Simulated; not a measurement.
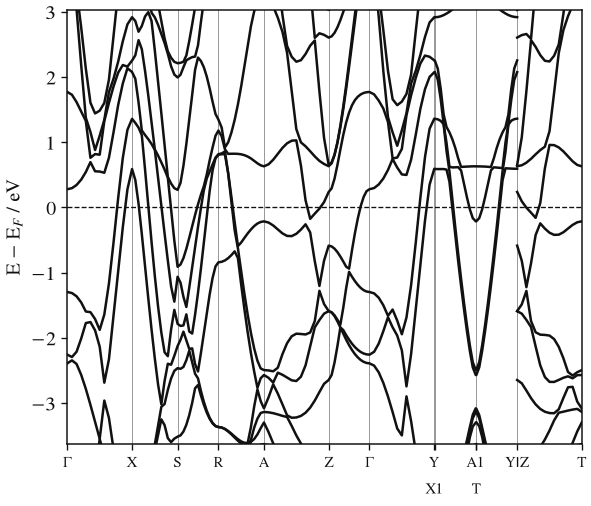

Band structure. Energies are counted from the Fermi level.

System: NbRu, space group Cmmm, 2 atoms in the primitive cell.

```xyz
2
Lattice="3.0000 0.0150 0.0000 0.0150 3.0000 0.0000 0.0000 0.0000 3.3800" Properties=species:S:1:pos:R:3 pbc="T T T"
Ru    1.5075    1.5075    1.6900
Nb    0.0000    0.0000    0.0000
```

Method: PBEsol, built-in PAW, no spin polarisation, no spin-orbit coupling, 7×7×7 k mesh, 420 eV cutoff, Fermi-Dirac smearing of 0.05 eV.

Question: Metal, semiconductor or insulator?

Answer: A metal: 4 bands cross the Fermi level along this path.

Question: Which levels at S lie nearest to the Fermi level?

Answer: At S the nearest levels lie 0.91 eV below and 0.27 eV above the Fermi level.

The PAW data sets were made with another functional. The k mesh is thin for a metal, so its Fermi level is uncertain. The cell is under a strain of +1 % (shear). The cell is at 5 GPa in this functional. In reduced coordinates of the cell that was run, X is (0.495, −0.495, 0), S is (0, −0.5, 0), R is (0, −0.5, −0.5), A is (0.495, −0.495, −0.5), Z is (0, 0, −0.5), Y is (−0.5, −0.5, 0), X1 is (−0.495, −0.505, 0), A1 is (−0.495, −0.505, −0.5) and T is (−0.5, −0.5, −0.5).

Timing: the PBEsol band structure behind this (2 atoms in its input) needed 2.7 s on 2 threads of Intel Xeon 6975P-C (Granite Rapids), with a peak memory of 0.35 GiB. Launch command: `dft run input.yaml --threads 2 --pin off --max-ram 5632MiB --backend cpu --events-out ev --progress --plain --runs-dir out`. The host was shared, so the time is rough. The program was a development build.
